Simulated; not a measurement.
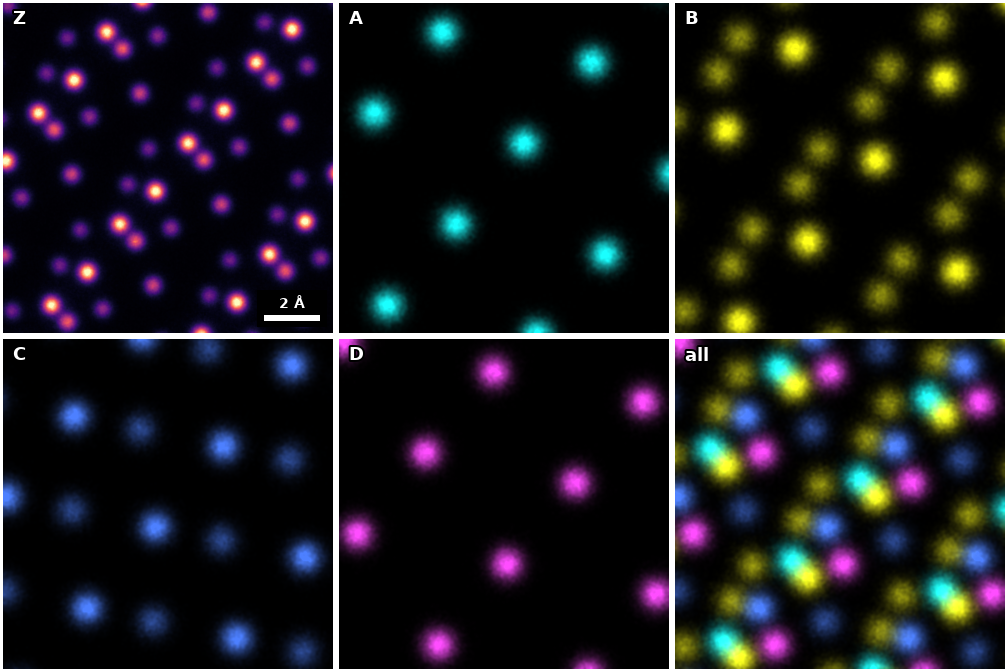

Na3SO4F (R3m, No. 160) along [100]. Panel Z: Simulated incoherent Z contrast: every atom adds Z^1.7 spread by a probe of 0.50 Å full width; channelling and multiple scattering are left out. The probe carries 25 % of its weight in a tail 2.5 times as wide. Shot noise was added. The other panels are simulated element maps (the number of atoms of one element along the beam, blurred by 0.9 Å, with counting noise; each on its own scale, no channelling); the last overlays them. Structure used: coordinates from a relaxation (final pressure about 20 GPa) with DFT, PAW plane waves, pbe.

```yaml
crystal:
  lattice:
    - [6.52442, 0.00000, 0.00000]
    - [-3.26221, 5.65032, 0.00000]
    - [0.00000, 0.00000, 10.31247]
  atoms:
    - { symbol: Na, position: [0.18685, 0.37370, 0.36901] }
    - { symbol: Na, position: [0.62630, 0.81315, 0.36901] }
    - { symbol: Na, position: [0.18685, 0.81315, 0.36901] }
    - { symbol: S, position: [0.33333, 0.66667, 0.17712] }
    - { symbol: O, position: [0.33333, 0.66667, 0.03148] }
    - { symbol: O, position: [0.45671, 0.91342, 0.22499] }
    - { symbol: O, position: [0.08658, 0.54329, 0.22499] }
    - { symbol: O, position: [0.45671, 0.54329, 0.22499] }
    - { symbol: F, position: [0.33333, 0.66667, 0.48740] }
    - { symbol: Na, position: [0.85352, 0.70703, 0.70234] }
    - { symbol: Na, position: [0.29297, 0.14648, 0.70234] }
    - { symbol: Na, position: [0.85352, 0.14648, 0.70234] }
    - { symbol: S, position: [0.00000, 0.00000, 0.51045] }
    - { symbol: O, position: [0.00000, 0.00000, 0.36482] }
    - { symbol: O, position: [0.12338, 0.24675, 0.55832] }
    - { symbol: O, position: [0.75325, 0.87662, 0.55832] }
    - { symbol: O, position: [0.12338, 0.87662, 0.55832] }
    - { symbol: F, position: [0.00000, 0.00000, 0.82074] }
    - { symbol: Na, position: [0.52018, 0.04037, 0.03568] }
    - { symbol: Na, position: [0.95963, 0.47982, 0.03568] }
    - { symbol: Na, position: [0.52018, 0.47982, 0.03568] }
    - { symbol: S, position: [0.66667, 0.33333, 0.84378] }
    - { symbol: O, position: [0.66667, 0.33333, 0.69815] }
    - { symbol: O, position: [0.79004, 0.58009, 0.89165] }
    - { symbol: O, position: [0.41991, 0.20996, 0.89165] }
    - { symbol: O, position: [0.79004, 0.20996, 0.89165] }
    - { symbol: F, position: [0.66667, 0.33333, 0.15407] }
```

**Which element does each lettered map show?**

A: S, B: O, C: Na, D: F. The projected cell (3.92 × 5.10 Å, 104°) holds 7 columns: 3 of O, 2 of Na, 1 of S and 1 of F. No column is shared by two of the mapped elements.

The run behind this (9 atoms in its input) needed 7.3 min of wall time on 2 threads (processor not recorded). Command: `dft run input.yaml --threads 2 --pin off --max-ram 2560MiB --backend cpu --events-out ev --progress --plain --runs-dir out`. The program was a development build.
